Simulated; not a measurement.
System: TiRh₃, space group Pm-3m (No. 221).

Starting cell:
```yaml
crystal:
  lattice:
    - [3.79970, 0.00000, 0.00000]
    - [0.00000, 3.79970, 0.00000]
    - [0.00000, 0.00000, 3.79970]
  atoms:
    - { symbol: Ti, position: [0.00000, 0.00000, 0.00000] }
    - { symbol: Rh, position: [0.00000, 0.50000, 0.50000] }
    - { symbol: Rh, position: [0.50000, 0.00000, 0.50000] }
    - { symbol: Rh, position: [0.50000, 0.50000, 0.00000] }
```

One of the inputs:
```
crystal:
  lattice:
    - [3.8373191764, 0.0, 0.0]
    - [0.0, 3.8373191764, 0.0]
    - [0.0, 0.0, 3.8373191764]
  atoms:
    - { symbol: Ti, position: [0.0, 0.0, 0.0] }
    - { symbol: Rh, position: [0.0, 0.5, 0.5] }
    - { symbol: Rh, position: [0.5, 0.0, 0.5] }
    - { symbol: Rh, position: [0.5, 0.5, 0.0] }
basis:
  ecutwfc: 420
kpoints:
  mp_grid: { grid: [12, 12, 12] }
hamiltonian:
  xc: pbesol
scf:
  occupations: { method: gaussian, width: 0.1 }
output:
  forces: true
  stress: true
  eigenvalues: true
```

Launched with:
```bash
dft run input.yaml --threads 1 --pin off --max-ram 2560MiB --backend cpu --events-out ev --progress --plain --runs-dir out
```

How it was computed, with an electronic-structure code: third-order Birch-Murnaghan fit to density functional energies at scaled volumes of the given relaxed cell, shape and atoms relaxed at each volume (as far as symmetry leaves them free); energies count from the fitted minimum; plane waves with PAW datasets, Γ-centred k mesh. Level: PBEsol, no spin polarisation.

```tsv
setting	value
wave cutoff	420 eV
k mesh	12×12×12
occupations	Gaussian
smearing width	0.1 eV
```

Describe the result: the energy above the minimum and pressure against volume. The volume takes the values 12.892, 13.303, 13.715, 14.126, 14.538 Å³/atom.

A third-order Birch–Murnaghan fit gives V0 = 13.71 Å³/atom, B0 = 260 GPa and B′ = 4.8. The energy above the minimum is 44.8 meV/atom at volume 12.892 Å³/atom and 36.0 meV/atom at 14.538 Å³/atom; the lowest computed point is at volume 13.715 Å³/atom (0.0 meV/atom), and no other minimum shows. The pressure falls from 18.60 GPa at volume 12.892 Å³/atom to −13.15 GPa at 14.538 Å³/atom, and changes sign near 13.71 Å³/atom. The solid is metallic at every point.

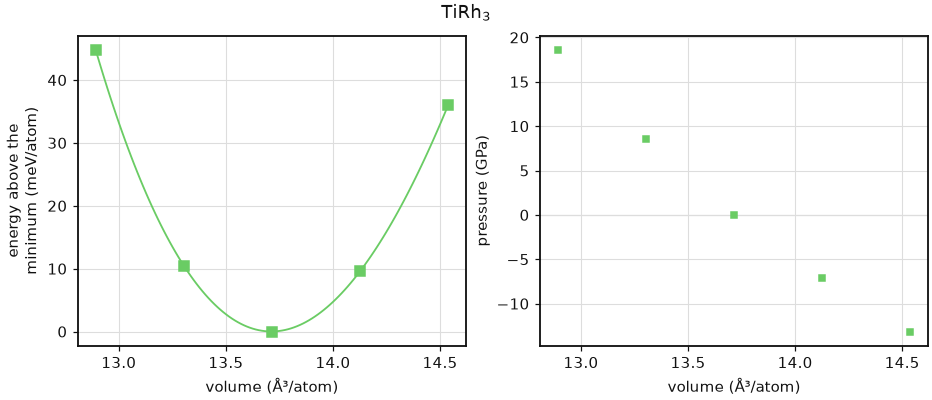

Wall times with 4 atoms in the input, where recorded: PBEsol single point (4 runs), 7.4 to 8 s each on one thread of Arm Neoverse V1; PBEsol cell relaxation, 35 s on one thread of Arm Neoverse V2. Each time covers all that its run computed. The hosts were shared, and the program was a development build.
